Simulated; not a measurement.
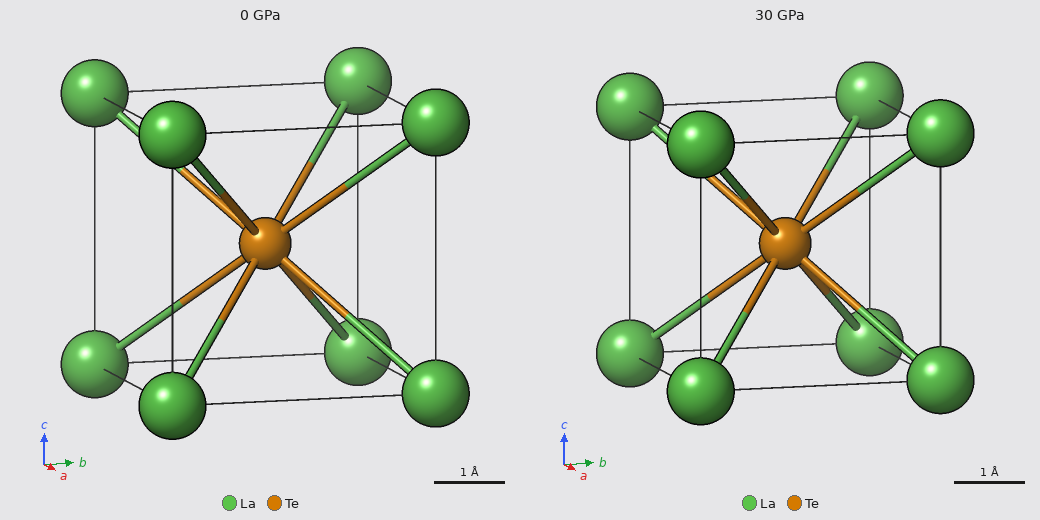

LaTe, caesium chloride (CsCl, B2) type, space group Pm-3m (No. 221), relaxed (cell and atoms) under a series of hydrostatic pressures; the conventional cell is drawn at the lowest and the highest, to one scale (sticks follow a distance rule). The start was a structure listed in the Materials Project. It needn't be the stable form of this composition.

Alike in all runs: unnamed code; functional r2SCAN; potentials built-in PAW; cutoff 500 eV; k mesh 7 × 7 × 7 on the run's cell of 2 atoms; occupations fermi-dirac, width 0.05 eV; no spin polarisation; no spin-orbit coupling.

| pressure (GPa) | volume (Å³/atom) | a (Å) |
| --- | --- | --- |
| 0.0 | 30.765 | 3.948 |
| 2.0 | 29.830 | 3.907 |
| 5.0 | 28.639 | 3.855 |
| 10.0 | ? | ? |
| 20.0 | 24.823 | 3.675 |
| 30.0 | 23.231 | 3.595 |

Fit a third-order Birch-Murnaghan equation to the rows given and use it to fill in the volume that is left out.

The fit gives V0 = 30.76 Å³/atom, B0 = 60 GPa and B0′ = 4.1, which puts the volume at 10.0 GPa at 27.07 Å³/atom. The run gave volume 27.073 Å³/atom; a 3.783 Å.

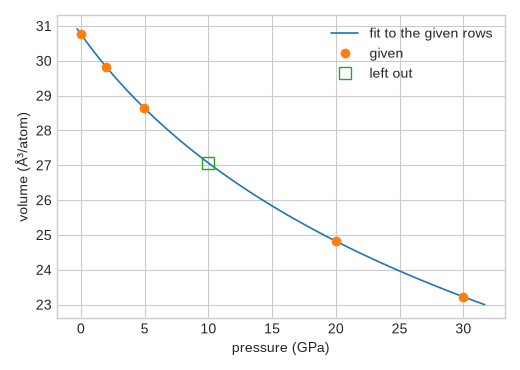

Volume against pressure, with the fit. The structure was kept in its own symmetry, so a change to another phase within this range wouldn't be seen.

Caveat: the magnetic or orbital state may not be the lowest; the plane-wave basis is chosen anew once the cell has moved, so the energies of steps on either side of that aren't comparable; the PAW data sets were made with another functional, which shifts forces and pressure a little.

Time and hardware: 6 timed runs behind this (r2SCAN cell relaxation; inputs of 2 atoms) took 9.1 to 14 s of wall time each (median 12 s), on 2 threads of Arm Neoverse V1. Launch command: `dft run input.yaml --threads 2 --pin off --max-ram 5632MiB --backend cpu --events-out ev --progress --plain --runs-dir out`. The hosts were shared with other jobs. The program was a development build.
